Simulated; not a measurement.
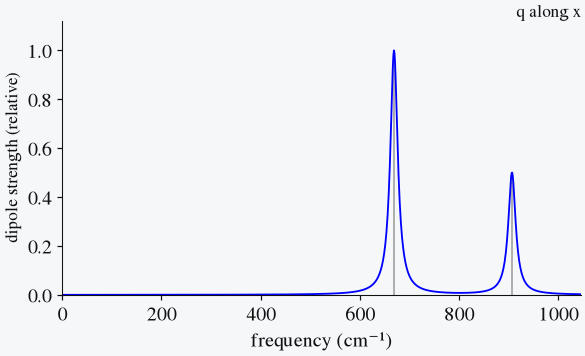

The plot gives the computed polar optical modes, transverse and longitudinal, approaching the zone centre along x. Lines are broadened by Lorentzians of 18 cm⁻¹ full width; the spectrum is scaled to its strongest line.

Method: optical phonons of an insulator on the approach to the zone centre along x, y and z with the field of polar modes, imaginary frequencies are negative; plane waves with PAW datasets. Level: LDA, no spin polarisation.

For which of these solids was it computed?
A. MgO, Fm-3m (No. 225), 8.9 Å³/atom
B. AlP, F-43m (No. 216), 19.7 Å³/atom
C. AlN, F-43m (No. 216), 10.2 Å³/atom

C, AlN: strongest line at 668.6, highest clear line at 906.3 cm⁻¹. The others give: MgO, strongest line at 413.9, highest clear line at 719.6 cm⁻¹; AlP, strongest line at 451.1, highest clear line at 504.3 cm⁻¹.

For AlP, limits of the calculation: response not fully shown to be converged on the k mesh.

Time and hardware: 3 timed runs behind this (LDA phonon) took 23 to 58 s of wall time each, on one thread of Intel Xeon at 2.5 GHz (Skylake/Cascade Lake) or Intel Xeon at 2.7 GHz. The hosts were shared, and the program was a development build.
